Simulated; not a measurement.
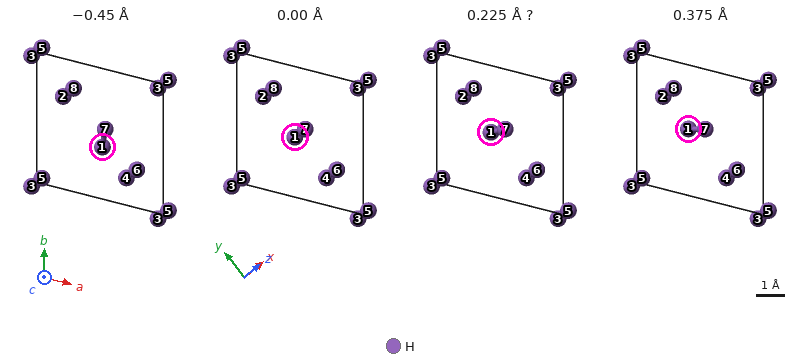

A scan of a crystal of H (I4/mmm): H1 (one in each cell of 8 atoms) is moved along Cartesian [0 1 0], all else fixed. Style: ball-and-stick. Shown: the cell of the calculation, along the c axis. The ringed atoms are those of the scanned coordinate.

The calculation used DFT PBE, scalar-relativistic, plane waves, PAW. (plane-wave cutoff 420 eV; k-point mesh 6 × 6 × 6; occupations gaussian; smearing width 0.05 eV; no spin polarisation). Energies (free energies at the smearing named) are counted from the relaxed crystal.

| displacement (Å) | E − E(ref) (meV/cell) |
| --- | --- |
| −0.450 | 211.0 |
| −0.150 | 4.0 |
| 0.000 | 0.0 |
| 0.075 | 0.3 |
| 0.225 | ? |
| 0.300 | 52.2 |
| 0.375 | 114.5 |

### One row is withheld. What is its energy?

A straight line between the two neighbours gives 34.9 meV/cell. A cubic through the four nearest rows (0.000, 0.075, 0.300, 0.375) gives, with Lagrange weights, (−0.2000)(0.0) + (0.5000)(0.3) + (1.0000)(52.2) + (−0.3000)(114.5) = 18.0 meV/cell. The calculation gives 18.2 meV/cell, so the cubic is 0.2 meV/cell too low and the straight line 16.7 meV/cell too high, as the curve bends upwards here.

The whole profile:

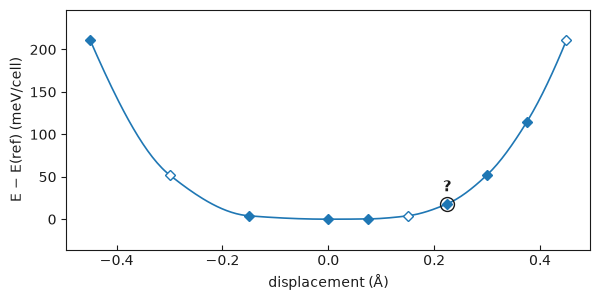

Time and hardware: 7 of the runs behind this (PBE single point; inputs of 8 atoms) needed 2.7 to 11 s of wall time each (median 7.3 s), on one thread of Arm Neoverse V1. Launch command: `dft run input.yaml --threads 1 --pin off --max-ram 2560MiB --backend cpu --events-out ev --progress --plain --runs-dir out`. The hosts were shared with other jobs. The program was a development build.
